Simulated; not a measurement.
C: geometry relaxation (part 2 of 2)

C (defect cell, 15 atoms in the cell); DFT PBE, scalar-relativistic, plane waves, PAW, no spin polarisation; cutoff 420 eV, 4×4×4 k-mesh, Gaussian smearing of 0.05 eV. The structure derives from an entry of the Crystallography Open Database. It belongs to a series of runs on one base structure; here: atom 8 (C) set half-way to the vacancy, atoms relaxed in the symmetry of that start.

Output, continued:
```
--- Forces (eV/Å), atoms counted from 1 ---
  atom   1  C     -0.00191290    -0.00191290     0.00170604
  atom   2  C     -0.00223208     0.00139151     0.00139151
  atom   3  C     -0.00191290     0.00170604    -0.00191290
  atom   4  C      0.00139151    -0.00223208     0.00139151
  atom   5  C      0.00170604    -0.00191290    -0.00191290
  atom   6  C      0.00139151     0.00139151    -0.00223208
  atom   7  C     -0.00164559    -0.00164559    -0.00164559
  atom   8  C     -0.00000000     0.00000000     0.00000000
  atom   9  C      0.00191290     0.00191290    -0.00170604
  atom  10  C      0.00223208    -0.00139151    -0.00139151
  atom  11  C      0.00191290    -0.00170604     0.00191290
  atom  12  C     -0.00139151     0.00223208    -0.00139151
  atom  13  C     -0.00170604     0.00191290     0.00191290
  atom  14  C     -0.00139151    -0.00139151     0.00223208
  atom  15  C      0.00164559     0.00164559     0.00164559
  max |Σ_I F_I| component: 9.11e-18 eV/Å
--- Stress (GPa, compression-positive) ---
       -5.821550     -19.676815     -19.676815
      -19.676815      -5.821550     -19.676815
      -19.676815     -19.676815      -5.821550
  P = ⅓ Tr σ = -5.8215 GPa (-58.215 kbar)
--- Band table (eV; the first three rows and the last of 13) ---
  k-point 0: bands = ["-8.8453", "-3.5334", "-3.5334", "-3.5066", "-2.3110", "-1.3315", "-1.1209", "-1.1209", "-1.0205", "-0.1014", "-0.1014", "0.1022", "0.1022", "1.8954", "4.4069", "5.7720", "6.0895", "6.0895", "6.4273", "6.8517", "6.8517", "8.8284", "8.8284", "9.2374", "10.5082", "10.5082", "10.9210", "11.1021", "11.1021", "15.4769", "15.5134", "15.7184", "15.7184", "16.0955", "16.0955", "17.8138", "17.8138", "17.9771", "17.9771", "18.1290", "19.1071", "19.3014", "19.3014", "19.3102", "20.6091"]
  k-point 1: bands = ["-8.4435", "-5.2144", "-3.5017", "-3.4947", "-2.9933", "-2.1519", "-1.2900", "-1.0868", "-0.1505", "0.2834", "0.5702", "1.4459", "1.8800", "3.1270", "4.8628", "4.9788", "5.3607", "6.1637", "6.4457", "6.6062", "6.7979", "7.7454", "8.3631", "8.7331", "8.9323", "9.9650", "10.0638", "10.6427", "10.7850", "12.9082", "15.6054", "15.7200", "15.8745", "16.0993", "17.5112", "18.3871", "18.5223", "18.6564", "19.0952", "19.3617", "19.4831", "19.7672", "20.2900", "20.3477", "20.6463"]
  k-point 2: bands = ["-7.5470", "-6.7974", "-3.6100", "-3.2773", "-3.1956", "-3.0456", "-1.4886", "-1.4205", "1.1000", "1.4309", "1.7246", "2.3352", "2.5155", "3.6699", "5.2368", "5.2394", "5.3144", "5.3244", "6.0965", "6.6141", "7.0519", "7.1120", "7.2842", "7.9287", "8.3181", "9.1756", "9.6356", "9.9748", "10.3020", "10.5323", "15.3781", "15.8522", "16.0947", "16.3855", "17.9041", "18.2594", "18.3043", "19.5317", "19.7891", "19.9120", "20.2432", "20.5191", "20.7854", "21.7111", "22.5011"]
  k-point 12: bands = ["-7.2197", "-7.1745", "-3.4643", "-3.4643", "-3.2271", "-2.7615", "-2.7615", "0.6542", "1.0055", "1.5930", "1.5930", "2.4875", "2.4875", "3.3770", "5.1231", "5.1231", "5.2762", "5.2762", "5.3834", "5.3906", "7.1207", "7.2460", "7.9473", "8.1763", "8.1763", "8.4041", "8.4041", "11.2336", "12.4238", "12.4238", "12.6756", "12.6756", "17.9874", "18.5859", "18.5859", "18.8717", "18.8717", "19.1089", "19.3424", "19.3424", "19.5606", "21.9376", "21.9376", "22.5985", "23.1142"]
--- Relaxed structure (5 steps of the walk, 5 accepted, 0 SCFs on fresh bases) ---
  F+E_penalty+E_count = -3753.69395940 eV   max|allowed force component| = 2.232e-3 eV/Å
  atoms:
    - { symbol: C, position: [0.24530442202365896, 0.24177435764769575, 0.24177435764769575] }
    - { symbol: C, position: [0.7500011760564674, 0.7498150919094377, 0.2503686401246574] }
    - { symbol: C, position: [0.24530442202365899, 0.7711468626809496, 0.24177435764769573] }
    - { symbol: C, position: [0.7500011760564674, 0.2503686401246574, 0.7498150919094377] }
    - { symbol: C, position: [0.24530442202365899, 0.24177435764769573, 0.7711468626809496] }
    - { symbol: C, position: [0.7500011760564673, 0.7498150919094377, 0.7498150919094377] }
    - { symbol: C, position: [0.2487875246491571, 0.750404158450281, 0.750404158450281] }
    - { symbol: C, position: [0.5624999999999999, 0.3125, 0.3125] }
    - { symbol: C, position: [0.8796955779763407, 0.38322564235230433, 0.38322564235230433] }
    - { symbol: C, position: [0.37499882394353257, 0.8751849080905623, 0.3746313598753425] }
    - { symbol: C, position: [0.8796955779763407, 0.8538531373190505, 0.3832256423523044] }
    - { symbol: C, position: [0.37499882394353257, 0.3746313598753425, 0.8751849080905623] }
    - { symbol: C, position: [0.8796955779763407, 0.3832256423523044, 0.8538531373190505] }
    - { symbol: C, position: [0.3749988239435327, 0.8751849080905623, 0.8751849080905623] }
    - { symbol: C, position: [0.876212475350843, 0.8745958415497189, 0.8745958415497189] }
```

Trajectory as extended XYZ (Å, eV, eV/Å), 5 frames, from step=1 to step=5:
```
15
Lattice="-3.5715 -3.5715 0.0000 0.0000 -3.5715 3.5715 -3.5715 0.0000 3.5715" Properties=species:S:1:pos:R:3:forces:R:3 step=1 energy=-3752.86901
C    -1.7857   -1.7857    1.7857    1.1687   1.1687  -2.8229
C    -3.5715   -5.3572    3.5715    0.2097   0.0838   0.0838
C    -1.7857   -3.5715    3.5715    1.1687  -2.8229   1.1687
C    -5.3572   -3.5715    3.5715    0.0838   0.2097   0.0838
C    -3.5715   -1.7857    3.5715   -2.8229   1.1687   1.1687
C    -5.3572   -5.3572    5.3572    0.0838   0.0838   0.2097
C    -3.5715   -3.5715    5.3572    0.0571   0.0571   0.0571
C    -3.1250   -3.1250    2.2322    0.0000   0.0000   0.0000
C    -4.4643   -4.4643    2.6786   -1.1687  -1.1687   2.8229
C    -2.6786   -4.4643    4.4643   -0.2097  -0.0838  -0.0838
C    -4.4643   -6.2501    4.4643   -1.1687   2.8229  -1.1687
C    -4.4643   -2.6786    4.4643   -0.0838  -0.2097  -0.0838
C    -6.2501   -4.4643    4.4643    2.8229  -1.1687  -1.1687
C    -4.4643   -4.4643    6.2501   -0.0838  -0.0838  -0.2097
C    -6.2501   -6.2501    6.2501   -0.0571  -0.0571  -0.0571
15
Lattice="-3.5715 -3.5715 0.0000 0.0000 -3.5715 3.5715 -3.5715 0.0000 3.5715" Properties=species:S:1:pos:R:3:forces:R:3 step=2 energy=-3753.61398
C    -1.7575   -1.7575    1.7278    0.4681   0.4681   0.0589
C    -3.5596   -5.3567    3.5720   -0.7361   0.1327   0.1327
C    -1.7575   -3.6295    3.5997    0.4681   0.0589   0.4681
C    -5.3567   -3.5596    3.5720    0.1327  -0.7361   0.1327
C    -3.6295   -1.7575    3.5997    0.0589   0.4681   0.4681
C    -5.3567   -5.3567    5.3691    0.1327   0.1327  -0.7361
C    -3.5701   -3.5701    5.3586   -0.0040  -0.0040  -0.0040
C    -3.1250   -3.1250    2.2322    0.0000   0.0000   0.0000
C    -4.4925   -4.4925    2.7366   -0.4681  -0.4681  -0.0589
C    -2.6904   -4.4649    4.4638    0.7361  -0.1327  -0.1327
C    -4.4925   -6.1921    4.4361   -0.4681  -0.0589  -0.4681
C    -4.4649   -2.6904    4.4638   -0.1327   0.7361  -0.1327
C    -6.1921   -4.4925    4.4361   -0.0589  -0.4681  -0.4681
C    -4.4649   -4.4649    6.2382   -0.1327  -0.1327   0.7361
C    -6.2514   -6.2514    6.2487    0.0040   0.0040   0.0040
15
Lattice="-3.5715 -3.5715 0.0000 0.0000 -3.5715 3.5715 -3.5715 0.0000 3.5715" Properties=species:S:1:pos:R:3:forces:R:3 step=3 energy=-3753.67594
C    -1.7482   -1.7482    1.7236    0.2335   0.2335   0.2330
C    -3.5683   -5.3552    3.5735   -0.2267  -0.0034  -0.0034
C    -1.7482   -3.6336    3.6090    0.2335   0.2330   0.2335
C    -5.3552   -3.5683    3.5735   -0.0034  -0.2267  -0.0034
C    -3.6336   -1.7482    3.6090    0.2330   0.2335   0.2335
C    -5.3552   -5.3552    5.3604   -0.0034  -0.0034  -0.2267
C    -3.5704   -3.5704    5.3583    0.0750   0.0750   0.0750
C    -3.1250   -3.1250    2.2322    0.0000   0.0000   0.0000
C    -4.5019   -4.5019    2.7407   -0.2335  -0.2335  -0.2330
C    -2.6818   -4.4663    4.4624    0.2267   0.0034   0.0034
C    -4.5019   -6.1879    4.4268   -0.2335  -0.2330  -0.2335
C    -4.4663   -2.6818    4.4624    0.0034   0.2267   0.0034
C    -6.1879   -4.5019    4.4268   -0.2330  -0.2335  -0.2335
C    -4.4663   -4.4663    6.2469    0.0034   0.0034   0.2267
C    -6.2511   -6.2511    6.2490   -0.0750  -0.0750  -0.0750
15
Lattice="-3.5715 -3.5715 0.0000 0.0000 -3.5715 3.5715 -3.5715 0.0000 3.5715" Properties=species:S:1:pos:R:3:forces:R:3 step=4 energy=-3753.69327
C    -1.7411   -1.7411    1.7267    0.0459   0.0459   0.0308
C    -3.5738   -5.3568    3.5719    0.0648   0.0246   0.0246
C    -1.7411   -3.6305    3.6161    0.0459   0.0308   0.0459
C    -5.3568   -3.5738    3.5719    0.0246   0.0648   0.0246
C    -3.6305   -1.7411    3.6161    0.0308   0.0459   0.0459
C    -5.3568   -5.3568    5.3548    0.0246   0.0246   0.0648
C    -3.5681   -3.5681    5.3606   -0.0209  -0.0209  -0.0209
C    -3.1250   -3.1250    2.2322    0.0000   0.0000   0.0000
C    -4.5090   -4.5090    2.7376   -0.0459  -0.0459  -0.0308
C    -2.6762   -4.4648    4.4639   -0.0648  -0.0246  -0.0246
C    -4.5090   -6.1910    4.4197   -0.0459  -0.0308  -0.0459
C    -4.4648   -2.6762    4.4639   -0.0246  -0.0648  -0.0246
C    -6.1910   -4.5090    4.4197   -0.0308  -0.0459  -0.0459
C    -4.4648   -4.4648    6.2524   -0.0246  -0.0246  -0.0648
C    -6.2534   -6.2534    6.2467    0.0209   0.0209   0.0209
15
Lattice="-3.5715 -3.5715 0.0000 0.0000 -3.5715 3.5715 -3.5715 0.0000 3.5715" Properties=species:S:1:pos:R:3:forces:R:3 step=5 energy=-3753.69396
C    -1.7396   -1.7396    1.7270   -0.0019  -0.0019   0.0017
C    -3.5728   -5.3566    3.5721   -0.0022   0.0014   0.0014
C    -1.7396   -3.6302    3.6176   -0.0019   0.0017  -0.0019
C    -5.3566   -3.5728    3.5721    0.0014  -0.0022   0.0014
C    -3.6302   -1.7396    3.6176    0.0017  -0.0019  -0.0019
C    -5.3566   -5.3566    5.3559    0.0014   0.0014  -0.0022
C    -3.5686   -3.5686    5.3601   -0.0016  -0.0016  -0.0016
C    -3.1250   -3.1250    2.2322    0.0000   0.0000   0.0000
C    -4.5105   -4.5105    2.7374    0.0019   0.0019  -0.0017
C    -2.6773   -4.4650    4.4637    0.0022  -0.0014  -0.0014
C    -4.5105   -6.1913    4.4182    0.0019  -0.0017   0.0019
C    -4.4650   -2.6773    4.4637   -0.0014   0.0022  -0.0014
C    -6.1913   -4.5105    4.4182   -0.0017   0.0019   0.0019
C    -4.4650   -4.4650    6.2514   -0.0014  -0.0014   0.0022
C    -6.2530   -6.2530    6.2472    0.0016   0.0016   0.0016
```

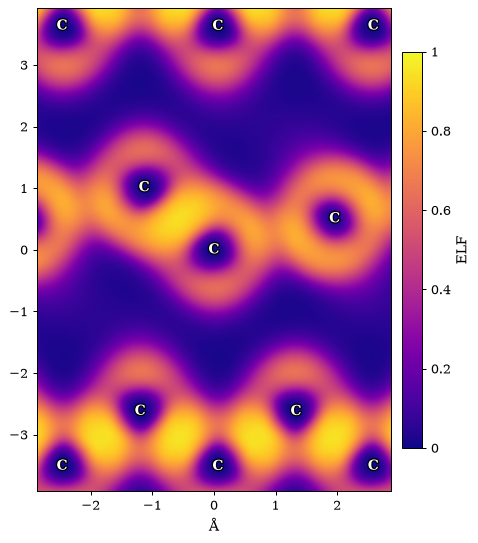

**Figure 1.** Electron localisation function on the (011̄) plane of the calculation cell. Atoms in the plane: C. The plotted fields are those of the smooth pseudo-waves, so they aren't physical inside the PAW spheres.

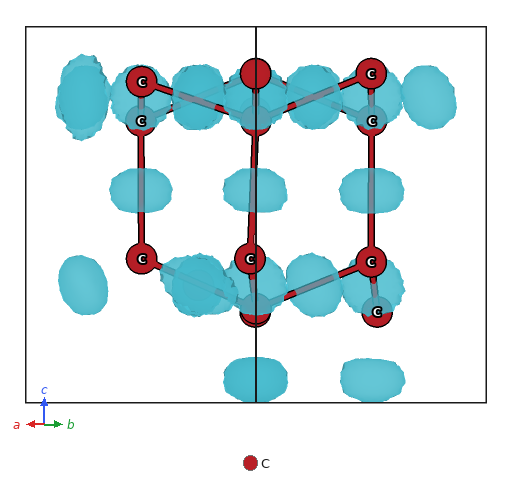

**Figure 2.** Isosurface of the electron localisation function at 0.85 (cyan), seen along [110]. Only the valence region is drawn (cores and ρ < 0.01 e/Å³ removed). Sticks mark near contacts. The outline is the calculation cell. Profiles from the grid: C–C (1.51 Å): the ELF peaks at about 0.95 between the atoms, which marks a shared electron pair.

The run was set up as follows.

The input:
```yaml
crystal:
  lattice:
    - [-3.571475064, -3.571475064, 0.0]
    - [0.0, -3.571475064, 3.571475064]
    - [-3.571475064, 0.0, 3.571475064]
  atoms:
    - { symbol: C, position: [0.25, 0.25, 0.25] }
    - { symbol: C, position: [0.75, 0.75, 0.25] }
    - { symbol: C, position: [0.25, 0.75, 0.25] }
    - { symbol: C, position: [0.75, 0.25, 0.75] }
    - { symbol: C, position: [0.25, 0.25, 0.75] }
    - { symbol: C, position: [0.75, 0.75, 0.75] }
    - { symbol: C, position: [0.25, 0.75, 0.75] }
    - { symbol: C, position: [0.5625, 0.3125, 0.3125] }
    - { symbol: C, position: [0.875, 0.375, 0.375] }
    - { symbol: C, position: [0.375, 0.875, 0.375] }
    - { symbol: C, position: [0.875, 0.875, 0.375] }
    - { symbol: C, position: [0.375, 0.375, 0.875] }
    - { symbol: C, position: [0.875, 0.375, 0.875] }
    - { symbol: C, position: [0.375, 0.875, 0.875] }
    - { symbol: C, position: [0.875, 0.875, 0.875] }
basis:
  ecutwfc: 420
kpoints:
  mp_grid: { grid: [4, 4, 4] }
hamiltonian:
  xc: pbe
scf:
  occupations: { method: gaussian, width: 0.05 }
output:
  forces: true
  stress: true
  eigenvalues: true
  write_density: true
  write_potential: true
  elf: true
  volumetric_format: npy
relax:
  adjacent_minimum: "off"
  f_tol: 0.02
  max_steps: 60
  escape_saddle: false
```

Run as:
```bash
dft run input.yaml --threads 4 --pin off --max-ram 9216MiB --backend cpu --events-out ev --progress --plain --runs-dir out
```

Summary:

- outcome: converged
- electrons treated: 60
- free energy: −3753.6940 eV
- Fermi energy: 12.703 eV
- gap on the k-point mesh: none (metallic)
- pressure: −5.82 GPa
- final volume: 91.11 Å³
- largest force (length of the vector) at the end: 0.003 eV/Å
- hardware: 4 threads of Intel Xeon (Sapphire Rapids), 64 GiB of memory available, shared host
- wall time: 4.9 s (CPU time 16 s)
- peak memory: 0.5 GiB

Notes:

The program warns: the SCF threshold is looser than advised for the printed stress.
